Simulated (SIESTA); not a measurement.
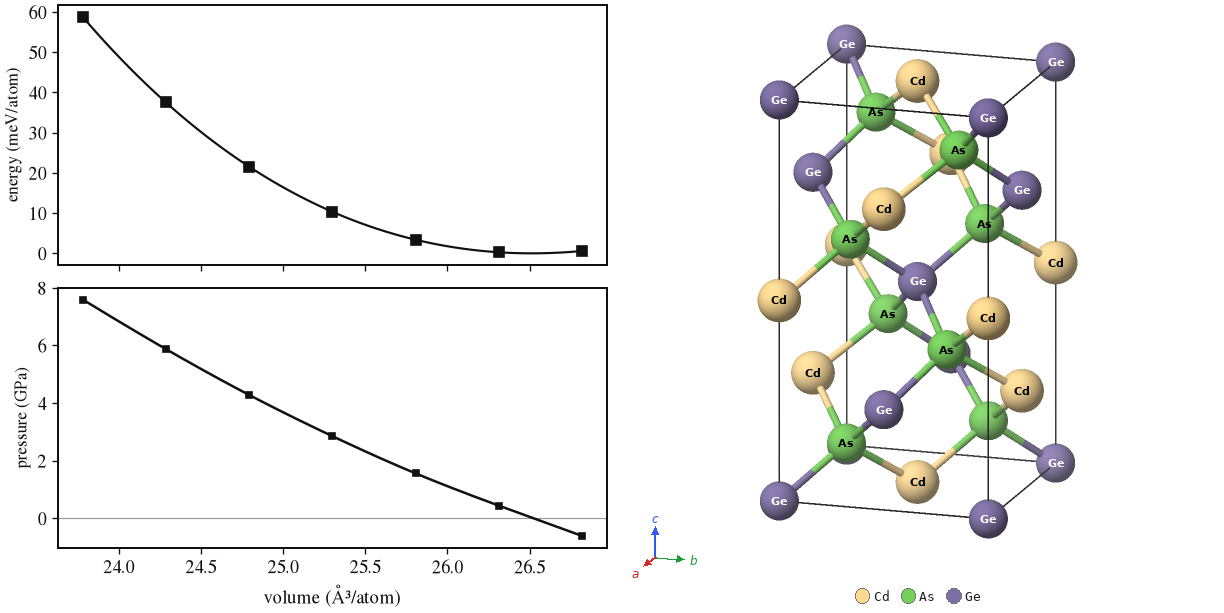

Figure. Energy and pressure against volume for CdGeAs₂, space group I-42d (No. 122). The conventional cell is drawn beside the plot.

A third-order Birch–Murnaghan fit gives V0 = 26.51 Å³/atom, B0 = 54.6 GPa and B′ = 4.6. The energy is 58.72 meV/atom at volume 23.78 Å³/atom and 0.57 meV/atom at 26.82 Å³/atom; the lowest computed point is at volume 26.31 Å³/atom (0.29 meV/atom). The pressure falls from 7.59 GPa at volume 23.78 Å³/atom to −0.61 GPa at 26.82 Å³/atom, and changes sign near 26.52 Å³/atom.

Calculation (SIESTA 5.4.2): DFT in numerical atomic orbitals with pseudopotentials, no spin polarisation; energies at scaled volumes of the given cell, shape and fractions fixed, counted from the fit's minimum, third-order Birch-Murnaghan fit. Level: PBE.

k mesh 6×6×6; occupations Fermi–Dirac; smearing width 0.05 eV; potentials PseudoDojo 0.4 standard, converted to PSML, two zetas on semicore shells; program settings basis DZP, mesh cutoff 800 Ry.

Cell as given: a = 7.068 Å, b = 7.068 Å, c = 7.068 Å, α = 129.96°, β = 129.96°, γ = 73.46°; 8 atoms.

Limits of the calculation: mulliken charges of long orbitals; shape and atomic fractions are frozen while scaling, which makes layered, chain and framework solids too stiff.

The PBE equation of state behind this (8 atoms in its input) needed 22 min (wall time) on one thread of Arm Neoverse V2. The host was shared with other jobs, which can slow a run.
